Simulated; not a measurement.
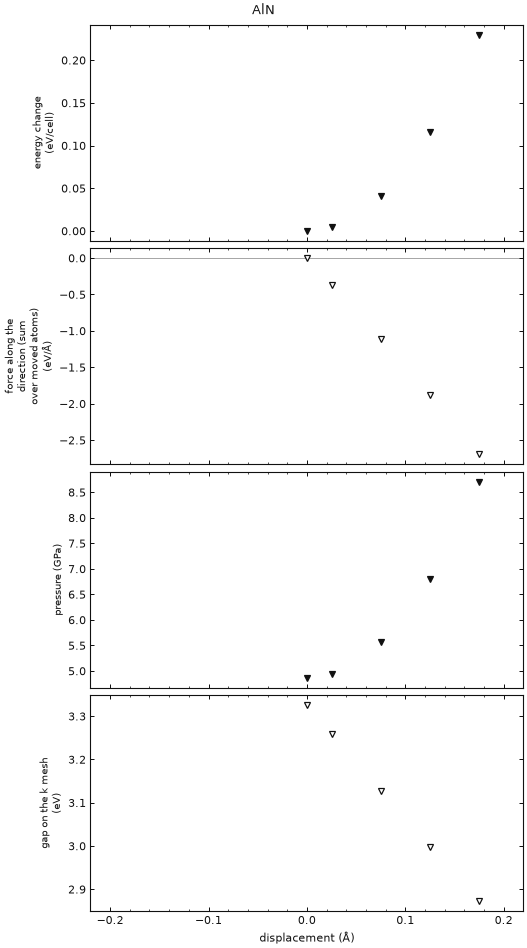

The plot gives the computed energy change, force along the direction (sum over moved atoms), pressure and gap on the k mesh against displacement for AlN, space group F-43m (No. 216).

Starting cell:
```xyz
2
Lattice="0.0000 2.1840 2.1840 2.1840 0.0000 2.1840 2.1840 2.1840 0.0000" Properties=species:S:1:pos:R:3 pbc="T T T"
Al    0.0000    0.0000    0.0000
N     3.2760    3.2760    3.2760
```

Computed with an electronic-structure code: all atoms of one element of a crystal moved along a line, all else fixed, by plane-wave density functional theory with PAW datasets, free energies less that of the undisturbed cell, pressure positive in compression; scalar-relativistic. Level: PBE, no spin polarisation.

```csv
setting,value
wave cutoff,420 eV
k mesh,10×10×10
occupations,Gaussian
smearing width,0.05 eV
k shift,"(0, 0, 0) (mesh steps)"
start,as given
moved element,Al
direction,"(0.7071, -0.7071, 0) (Cartesian unit vector)"
```

The points at displacement −0.15, −0.05, 0.1 and 0.2 follow from computed ones by symmetry.

The points at displacement −0.200 Å, −0.150 Å, −0.100 Å, −0.050 Å, 0.050 Å, 0.100 Å, 0.150 Å and 0.200 Å are left out of the plot. What values does the calculation give there?

```tsv
displacement (Å)	energy change (eV/cell)	force along the direction (sum over moved atoms) (eV/Å)	pressure (GPa)	gap on the k mesh (eV)
-0.200	0.3028	3.13	9.916	2.811
-0.150	0.1679	2.28	7.677	2.934
-0.100	0.0738	1.49	6.105	3.062
-0.050	0.0183	0.74	5.173	3.193
0.050	0.0183	-0.74	5.173	3.193
0.100	0.0738	-1.49	6.105	3.062
0.150	0.1679	-2.28	7.677	2.934
0.200	0.3028	-3.13	9.916	2.811
```

Limits of the calculation: reference crystal is not relaxed.

Cost: 9 of the runs behind this (PBE single point; inputs of 2 atoms) took 0.73 to 6.9 s of wall time each (median 4.8 s), on one thread of Arm Neoverse V1 or Intel Xeon 6975P-C (Granite Rapids). Launch command: `dft run input.yaml --threads 1 --pin off --max-ram 2560MiB --backend cpu --events-out ev --progress --plain --runs-dir out`. The hosts were shared with other jobs. The program was a development build.
